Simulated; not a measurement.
## HfNi in space group Cmcm: the states at the Fermi level

Input

```yaml
crystal:
  lattice:
    - [1.60093006, -4.91694006, 0.0]
    - [1.60093006, 4.91694006, 0.0]
    - [0.0, 0.0, 4.03489344]
  atoms:
    - { symbol: Hf, position: [0.8610144, 0.1389856, 0.75] }
    - { symbol: Hf, position: [0.1389856, 0.8610144, 0.25] }
    - { symbol: Ni, position: [0.58425451, 0.41574549, 0.75] }
    - { symbol: Ni, position: [0.41574549, 0.58425451, 0.25] }
basis:
  ecutwfc: 420
kpoints:
  mp_grid: { grid: [14, 14, 10] }
hamiltonian:
  xc: pbe
  pseudopotentials: { kind: paw }
scf:
  occupations: { method: gaussian, width: 0.05 }
output:
  forces: true
  eigenvalues: true
  eigenstates:
    nscf_kmesh: { grid: [20, 20, 16] }
    top_band: c6
    de_dk: true
    localisation: true
  stress: true
checkpoint:
  write: ck
  compress: false
  write_wavefunctions: false
  write_every: 100000
```

Run with:

```sh
dft run input.yaml --threads 1 --pin off --max-ram 3072MiB --backend cpu --events-out ev --progress --plain --runs-dir out
```

These are results of DFT PBE, scalar-relativistic, plane waves, PAW; levels and slopes on a dense k mesh at the converged density, not measurements. No spin polarisation. Mesh 20×20×16, interpolated with the band slopes. Cell and positions as given, without relaxation (residual pressure 5 GPa). The cell comes from a database of computed structures, not from a measurement.

### 1. The sheets

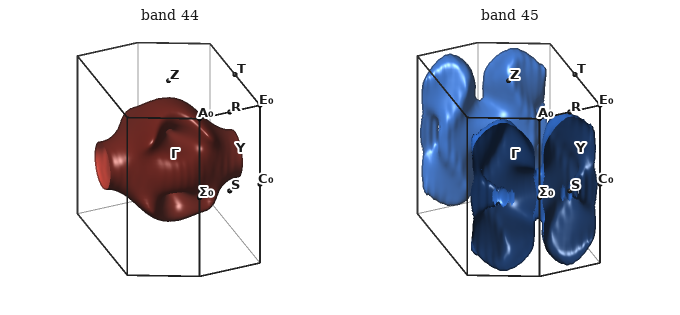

The figure shows the computed Fermi surface of this crystal. Each panel holds one band. The brighter face of a sheet looks towards empty states.

**Summarise the topology of this Fermi surface.**

Two bands cross the Fermi level; this is a three-dimensional metal.

Band 44: one open hole tube parallel to Γ–Y.
Band 45: one open electron tube parallel to Γ–Y.

**What does the calculation give for N(E_F) and the Drude plasma frequency?**

The density of states at the Fermi level is 2.2 states/eV per primitive cell. The intraband plasma frequencies along the cartesian axes x, y and z of the cell as given are 3.6, 3.4 and 3.0 eV.

### 2. Cuts and bands

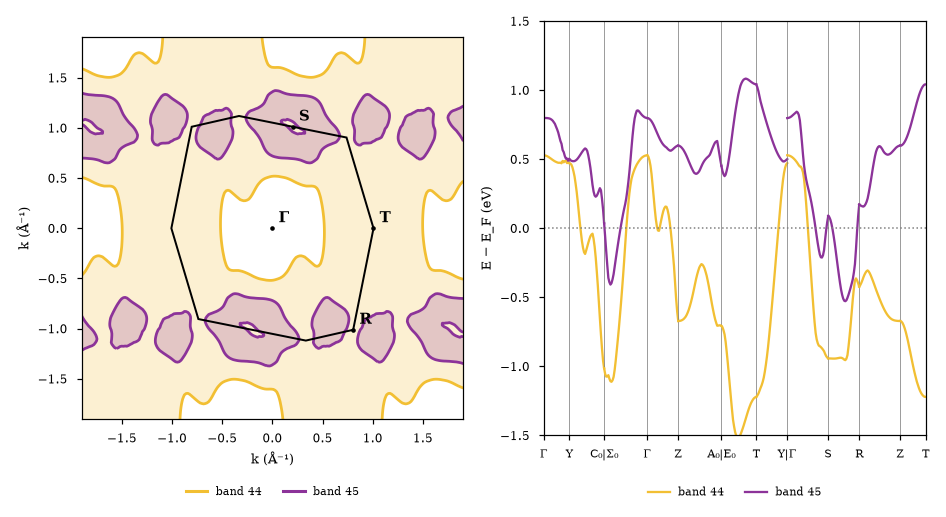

This crystal: cut through the Fermi surface in the plane through Γ, T and S, filled states shaded, and the bands that cross the Fermi level.

**Give each band's level at the labelled points, in eV from the Fermi level.**

```csv
band,Γ,Y,T,Z,S,R
band 44,+0.53,+0.47,−1.22,−0.67,−0.94,−0.42
band 45,+0.80,+0.50,+1.04,+0.60,+0.09,+0.17
```

Negative values are filled states.

### 3. Weight on the atoms

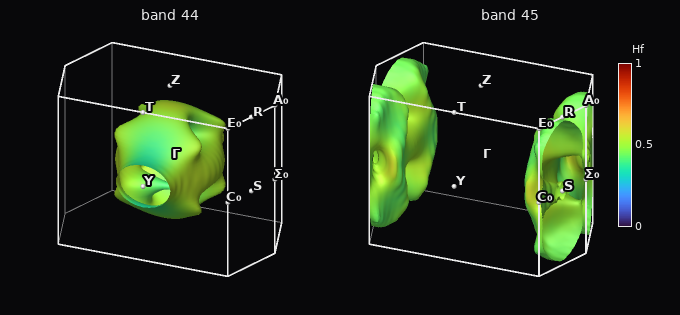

Fermi surface of this crystal, coloured by the weight of the states on Hf (Voronoi cells).

**How much Hf character do the sheets have, and what else?**

Band 44: Ni (51 %) and Hf (49 %). Band 45: Ni (52 %) and Hf (48 %).

### 4. Speeds

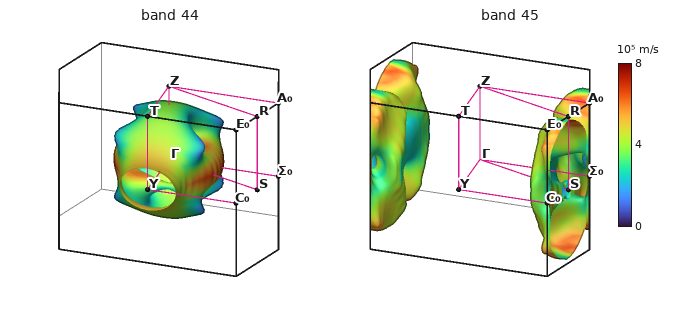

Fermi surface of this crystal, coloured by the Fermi speed.

**Give the range and mean of the Fermi speed for each band.**

Band 44: 1.9 to 6.2 × 10⁵ m/s over most of the sheet, 3.5 × 10⁵ m/s on average over states. Band 45: 2.4 to 6.0 × 10⁵ m/s over most of the sheet, 3.9 × 10⁵ m/s on average over states.

Spin-orbit coupling is left out; with Hf it can split, shift or remove sheets. A magnetic state wasn't tried and may lie lower. The mesh is coarse (steps of 0.10 Å⁻¹). Necks and pockets thinner than about two mesh steps aren't resolved, so separate pockets may in truth be joined.

Cost: 7.1 min on 1 thread of Arm Neoverse N1, on a shared host, peak memory 1.5 GiB.
